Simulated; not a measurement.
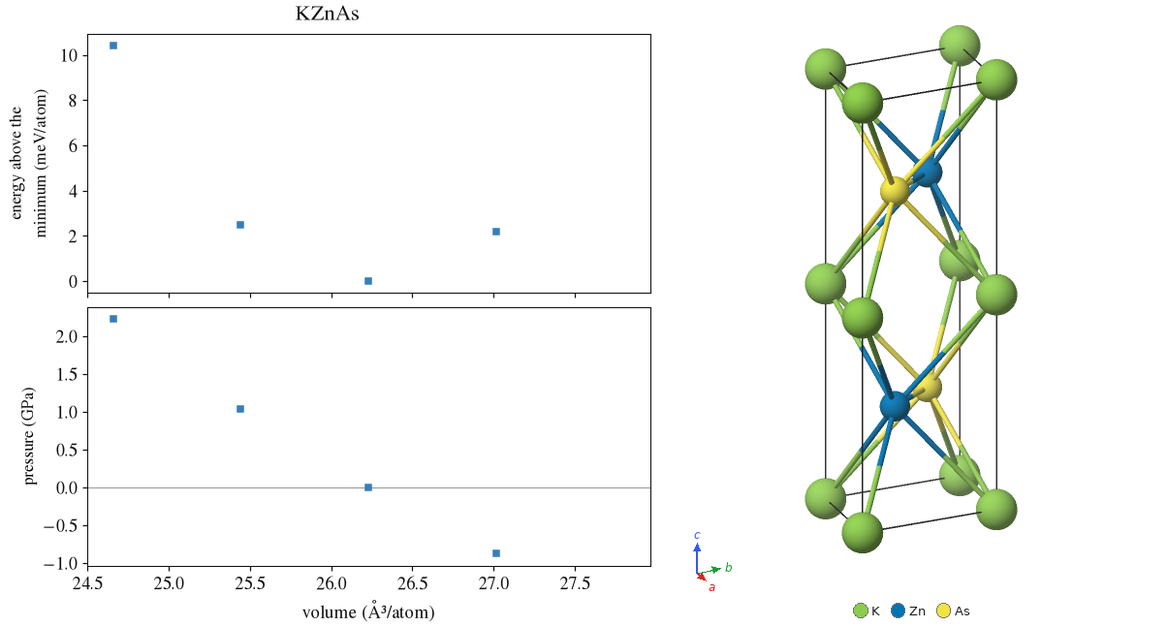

The picture above shows the energy above the minimum and pressure against volume for KZnAs, space group P6_3/mmc (No. 194). The conventional cell is drawn beside the plot.

Cell as given: a = 4.210 Å, b = 4.210 Å, c = 10.252 Å, α = 90.00°, β = 90.00°, γ = 120.00°; 6 atoms.

Computed with an electronic-structure code: third-order Birch-Murnaghan fit to density functional energies at scaled volumes of the given relaxed cell, shape and atoms relaxed at each volume (as far as symmetry leaves them free); energies count from the fitted minimum; plane waves with PAW datasets, Γ-centred k mesh. Level: r2SCAN, no spin polarisation.

wave cutoff 500 eV; k mesh 9×9×4; occupations Gaussian; smearing width 0.02 eV.

The point at volume 27.805 Å³/atom is left out of the plot. What does the calculation give there?

```
volume (Å³/atom)  energy above the minimum (meV/atom)  pressure (GPa)
          27.805                                  8.5           -1.64
```

Keep in mind: a crossing between the sampled k points may be missed; odd k mesh can miss points on the zone edge.

Wall time of the runs with 6 atoms in the input, where recorded: r2SCAN cell relaxation, 2.1 min; r2SCAN fixed-volume relaxation (4 runs), 2.1 to 2.2 min each. They ran on one thread (processor not recorded). The times give a sense of scale, and aren't a controlled comparison. The program was a development build.
